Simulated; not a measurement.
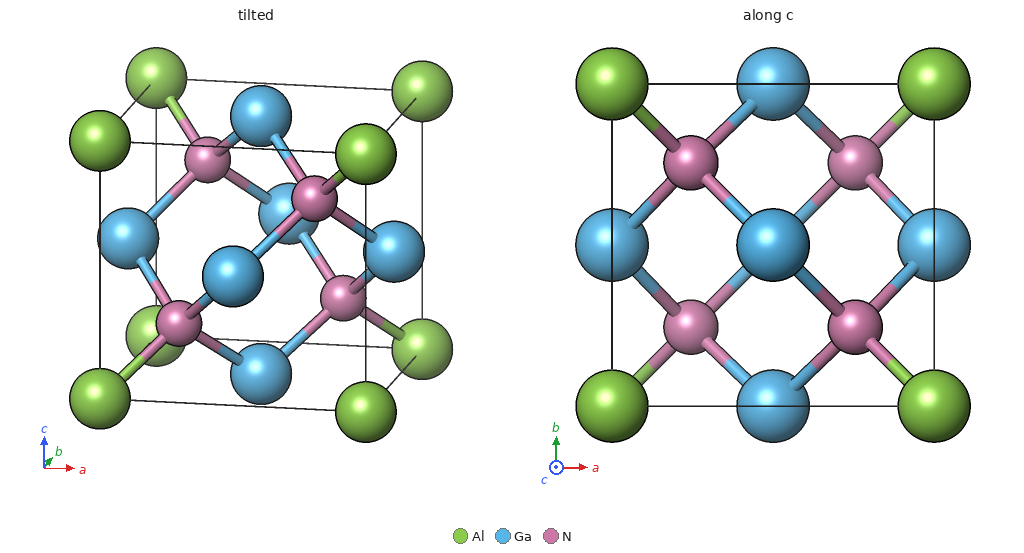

Ball-and-stick representation of a periodic structure, projected slightly off an axis and along the c axis. The wireframe shows the simulation cell.

Full input:
```yaml
crystal:
  lattice:
    - [4.6910093379, 0.0, 0.0]
    - [0.0, 4.6910093379, 0.0]
    - [0.0, 0.0, 4.5793186394]
  atoms:
    - { symbol: Al, position: [0.0, 0.0, 0.0] }
    - { symbol: Ga, position: [0.5, 0.5, 0.0] }
    - { symbol: Ga, position: [0.5, 0.0, 0.5] }
    - { symbol: Ga, position: [0.0, 0.5, 0.5] }
    - { symbol: "N", position: [0.75503092, 0.75503092, 0.24496908] }
    - { symbol: "N", position: [0.75503092, 0.24496908, 0.75503092] }
    - { symbol: "N", position: [0.24496908, 0.75503092, 0.75503092] }
    - { symbol: "N", position: [0.24496908, 0.24496908, 0.24496908] }
basis:
  ecutwfc: 420
kpoints:
  mp_grid: { grid: [6, 6, 6] }
hamiltonian:
  xc: pbesol
scf:
  occupations: { method: gaussian, width: 0.05 }
output:
  forces: true
  stress: true
  eigenvalues: true
  write_density: true
  write_potential: true
  elf: true
  volumetric_format: npy
```
Run as:
```sh
dft run input.yaml --threads 2 --pin off --max-ram 5120MiB --backend cpu --events-out ev --progress --plain --runs-dir out
```

Results below were computed with an electronic-structure code, DFT PBEsol, scalar-relativistic, plane waves, PAW; the settings were a plane-wave cutoff of 420 eV, a 6×6×6 mesh of k-points, Gaussian smearing of 0.05 eV, no spin polarisation.

**Is the electronic structure metallic or gapped?**

A semiconductor at this level, with a gap of 1.40 eV on the k-mesh (the true edges may lie between mesh points, so the gap can be somewhat smaller).

**What is the computed pressure?**

The computed pressure is -18.0 GPa (stretched: it would shrink). The stress isn't hydrostatic: its largest component is 19.0 GPa in size.

Provenance: a structure listed in the Materials Project. The cell was then strained or its atoms displaced on purpose. It was run through an electronic-structure code as a DFT input.

At this level of theory the run's own cell isn't at rest (stretched, at -18 GPa), so its distances can differ from those at equilibrium, the more so the softer the solid.

The PBEsol single point behind this (8 atoms in its input) needed 7.3 s on 2 threads of AMD EPYC 7R43 (Zen 3), with a peak memory of 0.47 GiB. The host was shared, so the time is rough. The program was a development build.
